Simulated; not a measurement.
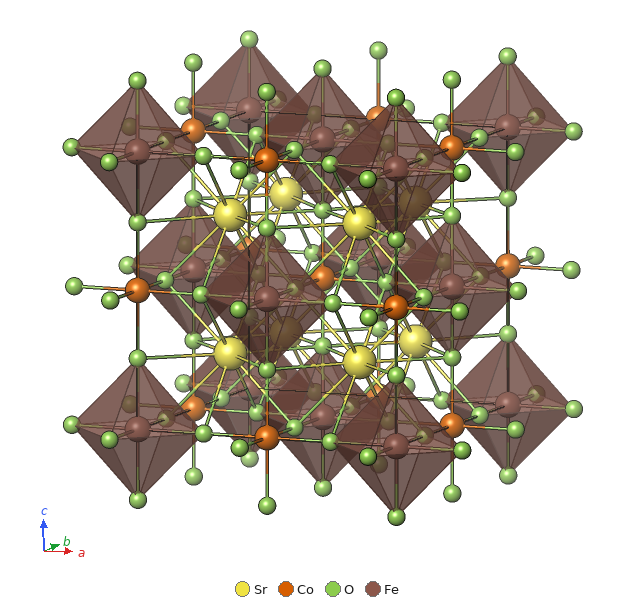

Shown here is a polyhedral view of the crystal, taken slightly off an axis. The frame is the drawn cell (a repeat of the simulation cell); atoms at its boundary are shown with their periodic copies. Some atoms of the next cells are drawn as well.

The cell is given by a = 7.75 Å, b = 7.75 Å, c = 7.75 Å, α = 90.16°, β = 89.84°, γ = 89.84°.

The composition is Sr$_{2}$FeCoO$_{6}$.

**How is O coordinated?**

Each O has four Sr, one Co and one Fe in a distorted octahedral arrangement (about 2.7 Å to Sr, 1.9 Å to Co, 2.0 Å to Fe).

**What lies around Co?**

Each Co has six O in an octahedral arrangement at about 1.9 Å.

**How far does the bonding extend?**

The bonds build a three-dimensional framework.

The cell started as a structure listed in the Materials Project. Earlier steps of the study may have refined or changed the cell and positions. A calculation with the program used it as input.

At this level of theory the cell isn't at rest (stretched, at -5 GPa and force components up to 0.6 eV/Å), so its distances can differ from those at equilibrium, the more so the softer the solid.

Timing: the PBE single point behind this (10 atoms in its input) took 21 s (wall time) on one thread of Intel Xeon 6975P-C (Granite Rapids), with a peak memory of 0.68 GiB. The host was shared, so the time is rough. The program was a development build.
